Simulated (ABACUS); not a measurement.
# Energy of TiPt along an even scaling of the cell

System: TiPt (Pm-3m, 2 atoms in the cell).
Method: Kohn-Sham DFT of a periodic cell, PBE, PseudoDojo NC SR 0.4.1 PBE standard, no spin polarisation (ABACUS 3.10.1).

The 7 runs differ only in the geometry, by an even scaling of the cell at fixed fractional positions. The structure derives from an entry of the Crystallography Open Database.

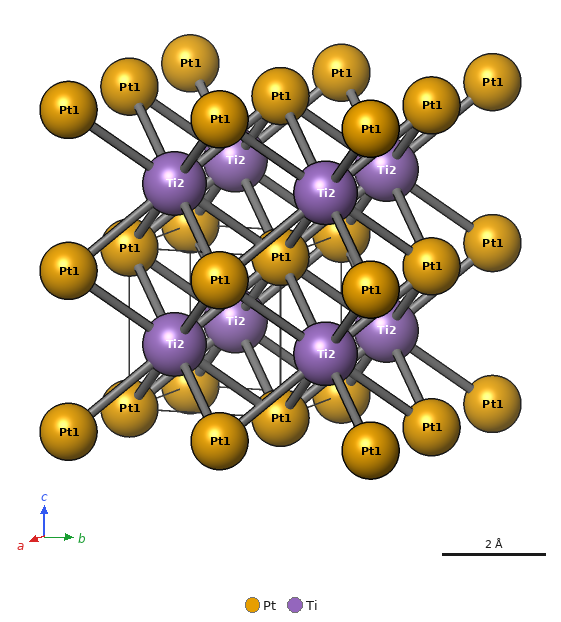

Figure 1. The structure of run 4 (ball-and-stick view of the cell of the calculation, repeated 2 × 2 × 2, seen slightly off an axis; atoms are numbered from 1 in the order of the input).

## Input file of run 4
```
INPUT_PARAMETERS
suffix              TiPt
calculation         scf
basis_type          pw
pseudo_dir          ./
symmetry            1
dft_functional      pbe
ecutwfc             84
pseudo_rcut         10
nspin               1
nbands              19
ks_solver           dav
smearing_method     fd
smearing_sigma      0.00367493
scf_thr             1e-08
scf_nmax            100
mixing_type         broyden
mixing_beta         0.7
cal_force           1
cal_stress          1
kpar                4
```

## File STRU of run 4
```
ATOMIC_SPECIES
Pt 195.0840 Pt.upf
Ti 47.8670 Ti.upf

LATTICE_CONSTANT
1.8897261246

LATTICE_VECTORS
3.1920000000 0.0000000000 0.0000000000
0.0000000000 3.1920000000 0.0000000000
0.0000000000 0.0000000000 3.1920000000

ATOMIC_POSITIONS
Direct

Pt
0.0
1
0.0000000000 0.0000000000 0.0000000000 1 1 1

Ti
0.0
1
0.5000000000 0.5000000000 0.5000000000 1 1 1
```

## File KPT of run 4
```
K_POINTS
0
Gamma
8 8 8 0 0 0
```

Command:
```bash
OMP_NUM_THREADS=1 mpirun -np 4 abacus > log
```

Run 3 differs from it as follows:
```diff
-3.1920000000 0.0000000000 0.0000000000
-0.0000000000 3.1920000000 0.0000000000
-0.0000000000 0.0000000000 3.1920000000
+3.1705765357 0.0000000000 0.0000000000
+0.0000000000 3.1705765357 0.0000000000
+0.0000000000 0.0000000000 3.1705765357
```

## Results, with one run withheld

| run | volume per atom (Å³) | free energy per atom, from the lowest run given (meV) | pressure (GPa) |
| --- | --- | --- | --- |
| 1 | 15.286 | 23.28 | 10.33 |
| 2 | 15.611 | 7.02 | 5.73 |
| 3 | 15.936 | ? | ? |
| 4 | 16.261 | 0.00 | −2.04 |
| 5 | 16.587 | 7.48 | −5.31 |
| 6 | 16.912 | 21.25 | −8.24 |
| 7 | 17.237 | 40.63 | −10.85 |

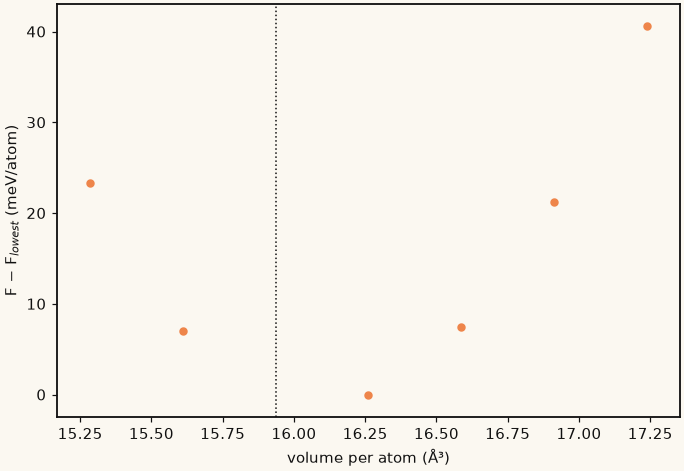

Figure 2. Free energy per atom of the runs given; the dotted line marks run 3.

Fit the runs given and predict run 3.

A cubic polynomial in V^(−2/3) (the Birch–Murnaghan form), fitted to the 6 runs given, misses them by under 0.01 meV per atom. With x = V^(−2/3) − 0.15561 Å⁻², it reads F = 0.39921 − 2277.1 x + 8.3012e+05 x² + 1.485e+06 x³ (meV per atom). At run 3 it gives −0.43 meV per atom, and the run itself gives −0.43. The slope of the fit gives a pressure −dF/dV of 1.66 GPa there, and the run prints 1.62 GPa. The fit has its minimum at 16.079 Å³ per atom, where V d²F/dV² gives 183 GPa: the bulk modulus at this level, since symmetry fixes the shape and the positions.

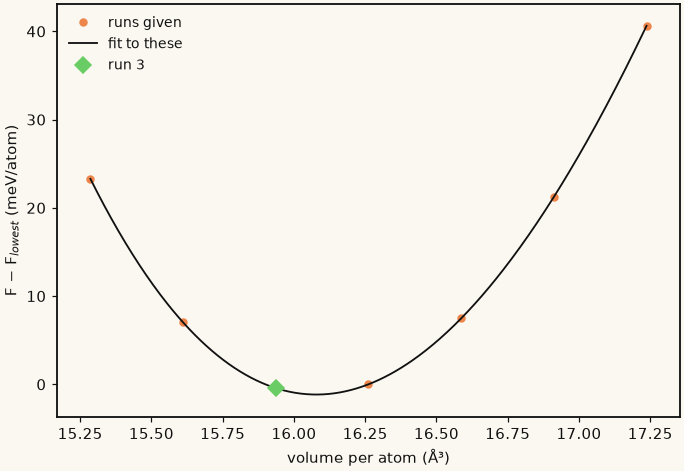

Figure 3. The fit and the withheld run.

## Some lines of the output (run 3)
```
[...]
 E_Fermi        1.4234342415         19.3668164133
 E_Fermi        1.3795295987         18.7694631014
 E_Fermi        1.3941179695         18.9679480694
 E_Fermi        1.3904584645         18.9181579498
 E_Fermi        1.3913209057         18.9298920640
 E_Fermi        1.3913672895         18.9305231486
 E_Fermi        1.3912614109         18.9290825964
 E_Fermi        1.3912449341         18.9288584181
 E_KS(sigma->0) -380.0095317507      -5170.2949261213
 E_Fermi        1.3912503318         18.9289318569
 final etot is -5170.3085538 eV
 EFERMI = 18.928931857 eV
 TOTAL-PRESSURE: 16.212018 KBAR
 !FINAL_ETOT_IS -5170.3085537544830004 eV
```

Notes: Spin–orbit coupling is left out, which matters for Pt.

Time and hardware: 7 timed runs behind this (PBE equation of state; inputs of 2 atoms) took 7 to 9.2 s of wall time each (median 7.8 s), on 4 MPI ranks of Intel Xeon Platinum 8488C (Sapphire Rapids). The hosts were shared, so the times are rough.
